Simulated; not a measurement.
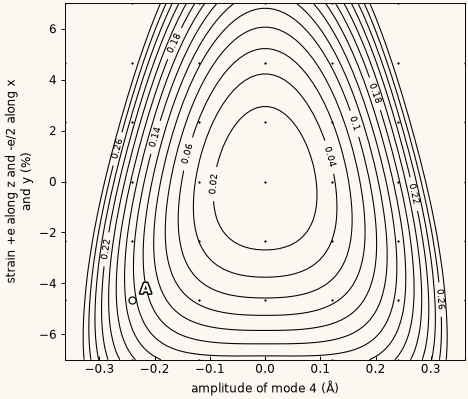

InP (Fm-3m, No. 225; 2 atoms in the cell). The energy is mapped over a normal mode and a strain (zone-centre modes of the 2-atom cell of this scan) (x, y and z along the cube axes). Coordinates scanned: (1) amplitude of mode 4 (178 cm⁻¹), largest displacement in the unstrained cell; (2) strain +e along z and -e/2 along x and y. Nothing is relaxed (the pattern is fixed in fractional coordinates). The scan uses a 7 × 7 grid; 28 points were computed and 21 follow by symmetry. Points are written as (first, second). All energies are given in eV per cell relative to the lowest grid point. All numbers below come from DFT LDA, scalar-relativistic, plane waves, PAW. Settings: cutoff 420 eV, k-mesh 14×14×14, gaussian smearing 0.15 eV, no spin polarisation.

In the figure: contour lines labelled in eV (none above 0.28), dots at the grid points, the point A. Between grid points the surface is interpolated.

Is A at rest? If not, where is it pushed?

A, at (−0.241 Å, −4.67 %), is not a stationary point. The computed force is 1.1 eV for each Å towards larger values of the first coordinate and 0.0075 eV for each 1 % towards larger values of the second coordinate.

PAW datasets: the set soft_1.

Cost: the run behind this (2 atoms in its input) needed 15 min of wall time on one thread of Arm Neoverse N1. The command was `dft run input.yaml --threads 1 --pin off --max-ram 2048MiB --backend cpu --events-out ev --progress --plain --runs-dir out`. The host was shared, and the program was a development build.
